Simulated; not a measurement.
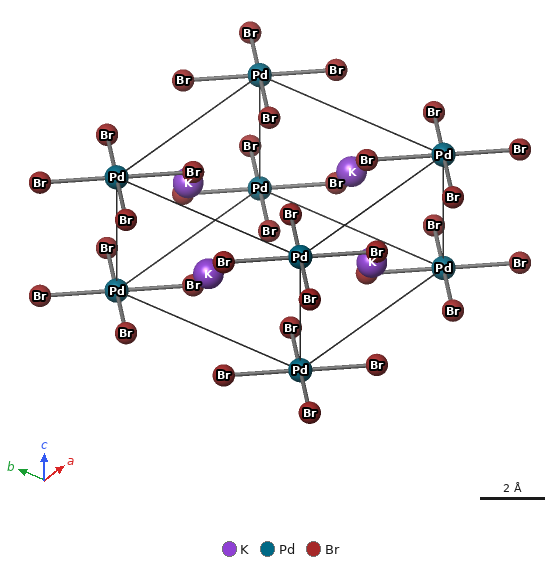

Normal modes of crystalline K₂PdBr₄, space group P4/mmm (No. 123), at the zone centre. Style: ball-and-stick. Shown: the cell of the calculation, from a free direction. Only the shorter bonds are drawn.

Theory: DFT PBEsol, scalar-relativistic, plane waves, PAW. Set-up: plane-wave cutoff 420 eV; k-point mesh 4 × 4 × 6; occupations gaussian; smearing width 0.05 eV; no spin polarisation.

Frequencies are those without the non-analytic (LO–TO) term.

Q: Which optical modes does it have, at what frequencies, and is it stable there?

A: The calculation's cell holds 7 atoms, so there are 18 optical modes, in 13 levels. The optical modes span E_g + A₂g + B₁u + 4E_u + 2A₂u + B₂u + B₁g + B₂g + A₁g. No level is unstable.

```tsv
level	symmetry	frequency (cm⁻¹)	activity
1	E_g	48	Raman-active
2	A₂g	54	silent
3	B₁u	64	silent
4	E_u	76	infrared-active
5	A₂u	93	infrared-active
6	B₂u	94	silent
7	E_u	99	infrared-active
8	B₁g	118	Raman-active
9	A₂u	120	infrared-active
10	E_u	122	infrared-active
11	B₂g	170	Raman-active
12	A₁g	190	Raman-active
13	E_u	258	infrared-active
```

The modes drawn as arrows (one member of each degenerate set), 6 of the levels:

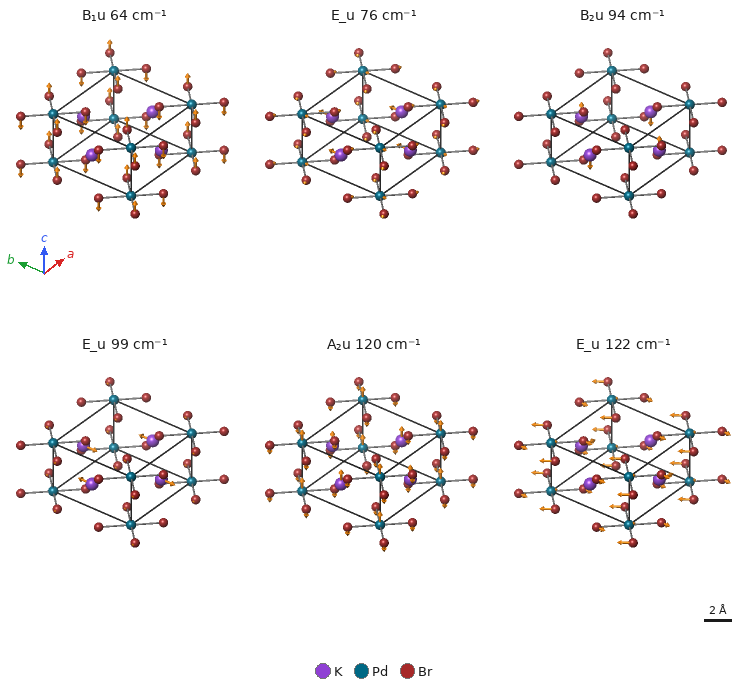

The PBEsol phonon run behind this needed 62 s of wall time on 2 threads of Arm Neoverse V2, with a peak memory of 0.7 GiB. Launch command: `dft run input.yaml --threads 2 --pin off --max-ram 5120MiB --backend cpu --events-out ev --progress --plain --runs-dir out`. The host was shared, so the time is rough. The program was a development build.
